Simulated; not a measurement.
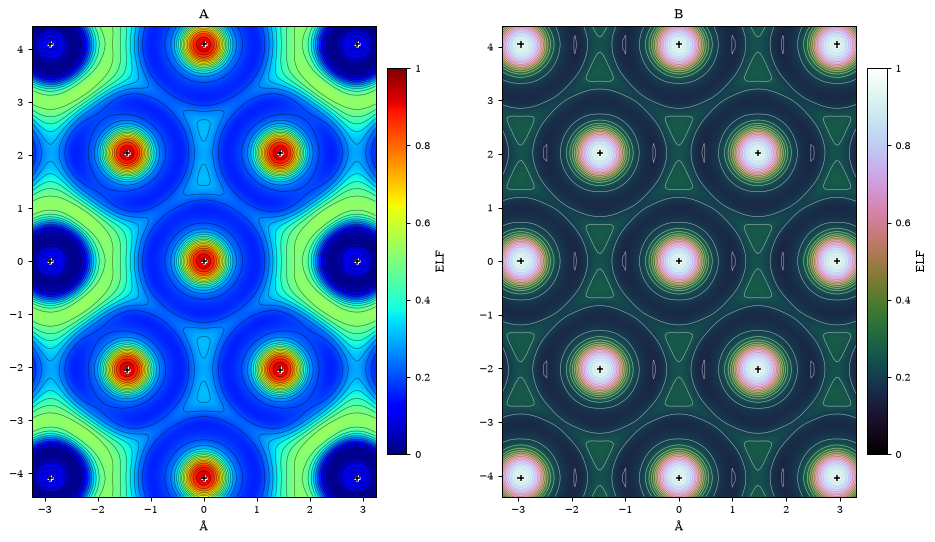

The electron localisation function of 2 systems, each on a plane through atoms (crosses mark nuclei in the plane).

Method: DFT r2SCAN, scalar-relativistic, plane waves, PAW.

System 1: AlCu₃, the (101) plane of the conventional cell. Space group Fm-3m; a cell that goes back to a database of computed crystals (as listed there, or changed since), not necessarily the ambient phase; computed without spin polarisation.

```cif
data_structure
_symmetry_space_group_name_H-M 'P 1'
_symmetry_Int_Tables_number 1
_cell_length_a 5.7813
_cell_length_b 5.7813
_cell_length_c 5.7813
_cell_angle_alpha 90.000
_cell_angle_beta 90.000
_cell_angle_gamma 90.000
_cell_volume 193.24
loop_
_atom_site_label
_atom_site_type_symbol
_atom_site_fract_x
_atom_site_fract_y
_atom_site_fract_z
_atom_site_occupancy
Al1 Al 0.00000 0.00000 0.00000 1
Al2 Al 0.50000 0.50000 0.00000 1
Al3 Al 0.50000 0.00000 0.50000 1
Al4 Al 0.00000 0.50000 0.50000 1
Cu1 Cu 0.50000 0.00000 0.00000 1
Cu2 Cu 0.00000 0.50000 0.00000 1
Cu3 Cu 0.00000 0.00000 0.50000 1
Cu4 Cu 0.50000 0.50000 0.50000 1
Cu5 Cu 0.25000 0.25000 0.25000 1
Cu6 Cu 0.75000 0.75000 0.25000 1
Cu7 Cu 0.75000 0.25000 0.75000 1
Cu8 Cu 0.25000 0.75000 0.75000 1
Cu9 Cu 0.75000 0.25000 0.25000 1
Cu10 Cu 0.25000 0.75000 0.25000 1
Cu11 Cu 0.25000 0.25000 0.75000 1
Cu12 Cu 0.75000 0.75000 0.75000 1
```

System 2: Cu, the (011) plane of the conventional cell. Space group I4/mmm; a cell that goes back to a database of computed crystals (as listed there, or changed since), not necessarily the ambient phase; computed pressure about −6 GPa in this cell; computed without spin polarisation.

```
Cu
1.0
     2.95106    0.00000    0.00000
     0.00000    2.95106    0.00000
     0.00000    0.00000    2.75911
Cu
2
Direct
  0.00000 0.00000 0.00000
  0.50000 0.50000 0.50000
```

**Which map belongs to which system?**

Panel A is system 1, AlCu₃: the plane holds Al and Cu. Al–Cu (2.50 Å): the ELF is about 0.40 at the midpoint. Panel B is system 2, Cu: the plane holds Cu. Cu–Cu (2.50 Å): the ELF is about 0.20 at the midpoint: no localised pair shows between them.

Of two timed runs behind this (r2SCAN single point), the shorter took 48 s of wall time and the longer 98 s, on one thread of Intel Xeon Platinum 8259CL (Skylake/Cascade Lake). Launch command: `dft run input.yaml --threads 1 --pin off --max-ram 2560MiB --backend cpu --events-out ev --progress --plain --runs-dir out`. The hosts were shared, so the times are rough. The program was a development build.
